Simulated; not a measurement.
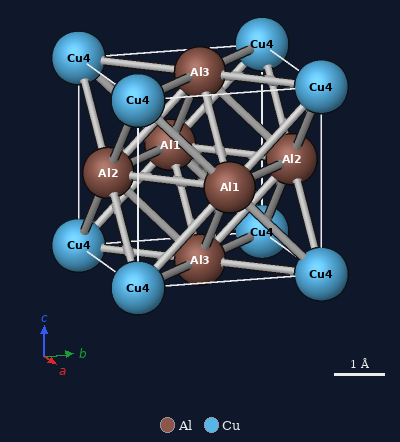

The structure as given in the input (ball-and-stick view of the cell of the calculation, seen slightly off an axis; atoms are numbered from 1 in the order of the input). Near neighbours in the crystal (not all of them lie inside the picture): Al has 8 Al at 2.77 Å and 4 Cu at 2.77 Å; Cu has 12 Al at 2.77 Å.

**What a change does: single-point calculation on Al$_{3}$Cu**

System: Al$_{3}$Cu (4 atoms in the cell).
Method of run A: DFT r2SCAN, scalar-relativistic, plane waves, PAW, no spin polarisation.

The structure derives from a Materials Project entry. Text and figures count atoms from 1; the logs count them from 0 in places.

**The input, run A**
```yaml
crystal:
  lattice:
    - [3.924151, 0.0, 0.0]
    - [0.0, 3.924151, 0.0]
    - [0.0, 0.0, 3.924151]
  atoms:
    - { symbol: Al, position: [0.0, 0.5, 0.5] }
    - { symbol: Al, position: [0.5, 0.0, 0.5] }
    - { symbol: Al, position: [0.5, 0.5, 0.0] }
    - { symbol: Cu, position: [0.0, 0.0, 0.0] }
basis:
  ecutwfc: 500
kpoints:
  mp_grid: { grid: [6, 6, 6] }
hamiltonian:
  xc: r2scan
scf:
  occupations: { method: gaussian, width: 0.1 }
output:
  forces: true
  stress: true
  eigenvalues: true
```

Hardware: 2 threads of an Arm (aarch64) CPU, shared host.

**Output, shortened to warnings, some set-up lines, iterations and results (run A)**
```
Basis set: ecut = 500 eV, 1551 PW (Γ), exchange–correlation on 120×120×120 points (64 copies of the dense FFT grid, shifted against one another)
Symmetry: 48 space group operations
k-points: 20 of 216
Initial density: superposition of atomic densities (neutral atoms: chi_scale 0, normalization atom), corrected by the library's trained network
[...]
SCF iter   1: F=—  HF=-8252.558543 eV  |F-HF|=—  |Δ(HF+E_count)|=         —  Δρ=2.60e-2  dr2=3.01e-1  dr2_τ=1.47e-2  ethr=1.77e-3  ⟨swp⟩=5.8  Hψ=1906  notcnv=0
SCF iter   2: F=—  HF=-8252.601400 eV  |F-HF|=—  |Δ(HF+E_count)|=   4.29e-2  Δρ=2.69e-2  dr2=2.52e-1  dr2_τ=1.72e-3  ethr=1.07e-3  ⟨swp⟩=2.3  Hψ=795  notcnv=0  defer=3
SCF iter   3: F=—  HF=-8252.543874 eV  |F-HF|=—  |Δ(HF+E_count)|=   5.75e-2  Δρ=2.92e-3  dr2=8.44e-3  dr2_τ=1.83e-5  ethr=9.01e-4  ⟨swp⟩=2.0  Hψ=594  notcnv=0  defer=3
SCF iter   4: F=—  HF=-8252.540944 eV  |F-HF|=—  |Δ(HF+E_count)|=   2.93e-3  Δρ=3.34e-3  dr2=4.17e-3  dr2_τ=3.69e-5  ethr=3.01e-5  ⟨swp⟩=2.5  Hψ=672  notcnv=0  defer=3
SCF iter   5: F=—  HF=-8252.540936 eV  |F-HF|=—  |Δ(HF+E_count)|=   7.23e-6  Δρ=6.61e-4  dr2=4.21e-4  dr2_τ=1.22e-6  ethr=1.49e-5  ⟨swp⟩=2.4  Hψ=511  notcnv=0  defer=3
SCF iter   6: F=—  HF=-8252.540865 eV  |F-HF|=—  |Δ(HF+E_count)|=   7.16e-5  Δρ=5.12e-4  dr2=1.75e-4  dr2_τ=4.57e-7  ethr=1.50e-6  ⟨swp⟩=1.0  Hψ=357  notcnv=0  defer=3
SCF iter   7: F=—  HF=-8252.540834 eV  |F-HF|=—  |Δ(HF+E_count)|=   3.05e-5  Δρ=1.59e-4  dr2=1.60e-5  dr2_τ=5.72e-8  ethr=6.27e-7  ⟨swp⟩=1.0  Hψ=357  notcnv=0  defer=3
SCF iter   8: F=—  HF=-8252.540827 eV  |F-HF|=—  |Δ(HF+E_count)|=   7.06e-6  Δρ=1.75e-5  dr2=2.78e-7  dr2_τ=1.56e-9  ethr=5.70e-8  ⟨swp⟩=2.0  Hψ=449  notcnv=0  defer=3
SCF iter   9: F=-8252.540827 eV  HF=-8252.540827 eV  |F-HF|=1.35e-8  |Δ(HF+E_count)|=   3.36e-8  Δρ=5.93e-6  dr2=2.19e-8  dr2_τ=9.19e-11  ethr=3.57e-10  ⟨swp⟩=4.7  Hψ=1268  …
SCF 1 converged in 9 iterations: F = -8252.540827 eV  dr2 = 2.19e-8
SCF converged after 9 iterations
Free energy (F): -8252.540827 eV
Harris-Foulkes:  -8252.540827 eV  (|F-HF|=1.35e-8)
Internal energy: -8252.531320 eV  (E = F + TS)
E sigma→0 (E₀):  -8252.536074 eV
Entropy (-TS):   -0.009507 eV (-2.377 meV/atom)
Fermi energy:    9.978202 eV
--- Per-component energies (eV) ---
  E_band       = -479.999555
  E_kinetic    = 368.922035
  E_local      = -6053.553845  (includes V_loc(G=0)·N_el)
  E_nonlocal   = 422.269952
  E_hartree    = 2743.568688
  E_xc         = -194.042073
  E_vxc        = -218.712283  (∫ρ·V_xc dr)
  E_paw        = -3096.158038  (= ΣΔE_a)
  E_vpaw       = -498.990146  (= ΣTr[D̂ρ^β])
  E_aug_tail   = 0.000145  (compensation charges beyond the density's cutoff)
  E_vtau       = 12.941369  (kinetic-family band-sum trace: ∫τ·v_τ [+ j·A + Jᵃ·Aᵃ] dr)
  E_ewald      = -2443.056752
  E_core_change = -0.481432  (= ΣΔE_core)
  E_smearing   = -0.009507  (= −TS)
  E_closure    = 0.000000  (closes the sum)
  Σ components = -8252.540827   (vs F -8252.540827, Δ=0.00e0)
--- Forces (eV/Å), atoms counted from 1 ---
  atom   1  Al     0.00000000    -0.00000000     0.00000000
  atom   2  Al    -0.00000000    -0.00000000    -0.00000000
  atom   3  Al     0.00000000    -0.00000000     0.00000000
  atom   4  Cu    -0.00000000     0.00000000     0.00000000
  max |Σ_I F_I| component: 6.74e-31 eV/Å
--- Stress (GPa, compression-positive) ---
       -2.997423       0.000000       0.000000
        0.000000      -2.997423       0.000000
        0.000000       0.000000      -2.997423
  P = ⅓ Tr σ = -2.9974 GPa (-29.974 kbar)
```

Run B used a changed input.

**The two runs side by side**

| quantity | run A | run B |
| --- | --- | --- |
| outcome | converged | converged |
| free energy per atom (eV) | −2063.1352 | −2063.1419 |
| energy per atom, smearing taken to zero (eV) | −2063.1340 | −2063.1411 |
| gap on the mesh (eV) | 0.00 | 0.00 |
| pressure (GPa) | −3.00 | −2.70 |
| largest force (eV/Å) | 0.000 | 0.000 |
| SCF iterations | 9 | 9 |
| irreducible k-points | 20 | 35 |
| plane waves at Γ | 1551 | 1551 |
| wall time (shared host) | 4.5 s | 5.6 s |

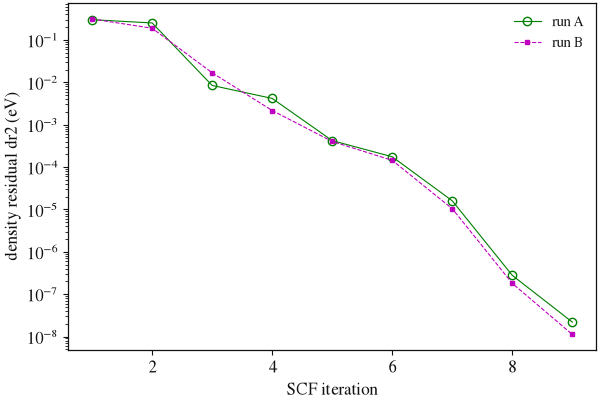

Convergence of the two runs: density residual dr2 against the SCF iteration. Run A takes 9 iterations in all, and run B takes 9.

Which change of the input explains these differences?

The change (lines with − go, lines with + come):
```diff
-  mp_grid: { grid: [6, 6, 6] }
+  mp_grid: { grid: [8, 8, 8] }
```

The free energy of run B is 6.7 meV per atom lower, which measures how much it depends on this numerical setting. The pressure goes from −3.00 to −2.70 GPa. The number of SCF iterations is the same. The irreducible k-points go from 20 to 35.

**Output, shortened to warnings, some set-up lines, iterations and results (run B)**
```
Basis set: ecut = 500 eV, 1551 PW (Γ), exchange–correlation on 120×120×120 points (64 copies of the dense FFT grid, shifted against one another)
Symmetry: 48 space group operations
k-points: 35 of 512
Initial density: superposition of atomic densities (neutral atoms: chi_scale 0, normalization atom), corrected by the library's trained network
[...]
SCF iter   1: F=—  HF=-8252.588095 eV  |F-HF|=—  |Δ(HF+E_count)|=         —  Δρ=2.65e-2  dr2=3.13e-1  dr2_τ=1.47e-2  ethr=1.77e-3  ⟨swp⟩=6.0  Hψ=3344  notcnv=0
SCF iter   2: F=—  HF=-8252.620394 eV  |F-HF|=—  |Δ(HF+E_count)|=   3.23e-2  Δρ=2.40e-2  dr2=1.89e-1  dr2_τ=1.67e-3  ethr=1.12e-3  ⟨swp⟩=2.2  Hψ=1355  notcnv=0  defer=8
SCF iter   3: F=—  HF=-8252.571665 eV  |F-HF|=—  |Δ(HF+E_count)|=   4.87e-2  Δρ=4.45e-3  dr2=1.68e-2  dr2_τ=2.67e-5  ethr=6.76e-4  ⟨swp⟩=2.0  Hψ=1049  notcnv=0  defer=8
SCF iter   4: F=—  HF=-8252.567513 eV  |F-HF|=—  |Δ(HF+E_count)|=   4.15e-3  Δρ=2.53e-3  dr2=2.16e-3  dr2_τ=2.25e-5  ethr=5.99e-5  ⟨swp⟩=1.6  Hψ=996  notcnv=0  defer=5
SCF iter   5: F=—  HF=-8252.567753 eV  |F-HF|=—  |Δ(HF+E_count)|=   2.39e-4  Δρ=6.45e-4  dr2=4.02e-4  dr2_τ=8.76e-7  ethr=7.71e-6  ⟨swp⟩=2.1  Hψ=849  notcnv=0  defer=5
SCF iter   6: F=—  HF=-8252.567690 eV  |F-HF|=—  |Δ(HF+E_count)|=   6.33e-5  Δρ=4.37e-4  dr2=1.44e-4  dr2_τ=3.42e-7  ethr=1.43e-6  ⟨swp⟩=1.0  Hψ=624  notcnv=0  defer=5
SCF iter   7: F=—  HF=-8252.567662 eV  |F-HF|=—  |Δ(HF+E_count)|=   2.75e-5  Δρ=1.22e-4  dr2=1.04e-5  dr2_τ=3.40e-8  ethr=5.14e-7  ⟨swp⟩=1.2  Hψ=683  notcnv=0  defer=5
SCF iter   8: F=—  HF=-8252.567655 eV  |F-HF|=—  |Δ(HF+E_count)|=   6.69e-6  Δρ=1.34e-5  dr2=1.80e-7  dr2_τ=1.05e-9  ethr=3.70e-8  ⟨swp⟩=2.2  Hψ=864  notcnv=0  defer=5
SCF iter   9: F=-8252.567655 eV  HF=-8252.567655 eV  |F-HF|=6.97e-9  |Δ(HF+E_count)|=   8.43e-9  Δρ=3.97e-6  dr2=1.12e-8  dr2_τ=4.42e-11  ethr=3.57e-10  ⟨swp⟩=4.8  Hψ=2236  …
SCF 1 converged in 9 iterations: F = -8252.567655 eV  dr2 = 1.12e-8
SCF converged after 9 iterations
Free energy (F): -8252.567655 eV
Harris-Foulkes:  -8252.567655 eV  (|F-HF|=6.97e-9)
Internal energy: -8252.561003 eV  (E = F + TS)
E sigma→0 (E₀):  -8252.564329 eV
Entropy (-TS):   -0.006653 eV (-1.663 meV/atom)
Fermi energy:    9.957333 eV
--- Per-component energies (eV) ---
  E_band       = -479.838605
  E_kinetic    = 368.927978
  E_local      = -6053.928829  (includes V_loc(G=0)·N_el)
  E_nonlocal   = 422.464931
  E_hartree    = 2743.818199
  E_xc         = -194.044047
  E_vxc        = -218.707376  (∫ρ·V_xc dr)
  E_paw        = -3096.261195  (= ΣΔE_a)
  E_vpaw       = -499.161665  (= ΣTr[D̂ρ^β])
  E_aug_tail   = 0.000145  (compensation charges beyond the density's cutoff)
  E_vtau       = 12.939658  (kinetic-family band-sum trace: ∫τ·v_τ [+ j·A + Jᵃ·Aᵃ] dr)
  E_ewald      = -2443.056752
  E_core_change = -0.481432  (= ΣΔE_core)
  E_smearing   = -0.006653  (= −TS)
  E_closure    = 0.000000  (closes the sum)
  Σ components = -8252.567655   (vs F -8252.567655, Δ=0.00e0)
--- Forces (eV/Å), atoms counted from 1 ---
  atom   1  Al     0.00000000    -0.00000000    -0.00000000
  atom   2  Al     0.00000000    -0.00000000    -0.00000000
  atom   3  Al     0.00000000     0.00000000     0.00000000
  atom   4  Cu    -0.00000000     0.00000000    -0.00000000
  max |Σ_I F_I| component: 5.75e-31 eV/Å
--- Stress (GPa, compression-positive) ---
       -2.699213       0.000000       0.000000
        0.000000      -2.699213       0.000000
        0.000000       0.000000      -2.699213
  P = ⅓ Tr σ = -2.6992 GPa (-26.992 kbar)
```
